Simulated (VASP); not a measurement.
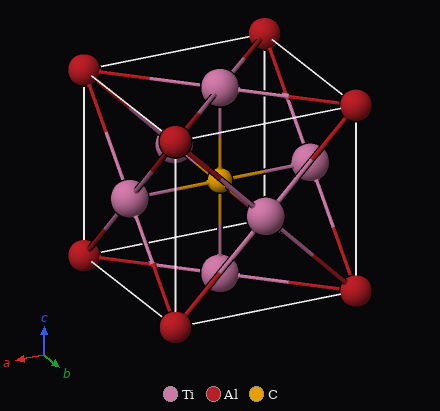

Ti3AlC, space group Pm-3m (No. 221), a = 4.170 Å, b = 4.170 Å, c = 4.170 Å, α = 90.00°, β = 90.00°, γ = 90.00°

```json
{"site": "Ti", "Wyckoff": "3c", "x": "0.0000", "y": "0.5000", "z": "0.5000"}
{"site": "Al", "Wyckoff": "1a", "x": "0.0000", "y": "0.0000", "z": "0.0000"}
{"site": "C", "Wyckoff": "1b", "x": "0.5000", "y": "0.5000", "z": "0.5000"}
```

Origin: a cell listed in the Materials Project, as set up for an electronic-structure calculation.

How is the cell volume shared among the sites in a plain Voronoi partition?

Answer.
```
site  faces above 1 % of the sphere  volume (Å³)  solid angle by neighbour (%)
  Ti                             14        15.11              Ti 33 Al 33 C 33
  Al                             12        18.13                        Ti 100
   C                              6         9.06                        Ti 100
```

Weighted by multiplicity the volumes add up to the cell volume, 72.5 Å³.

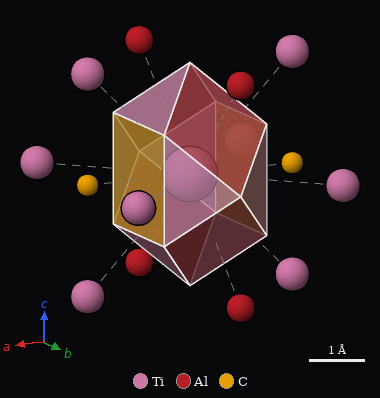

The computed Voronoi cell of Ti, with the neighbours that bound it.

Cost: the PBE single point behind this (5 atoms in its input) needed 63 s on one MPI rank of AMD EPYC 7R13 (Zen 3). The command was `mpirun -np 1 vasp_std > vasp.out`. The host was shared, so the time is rough.
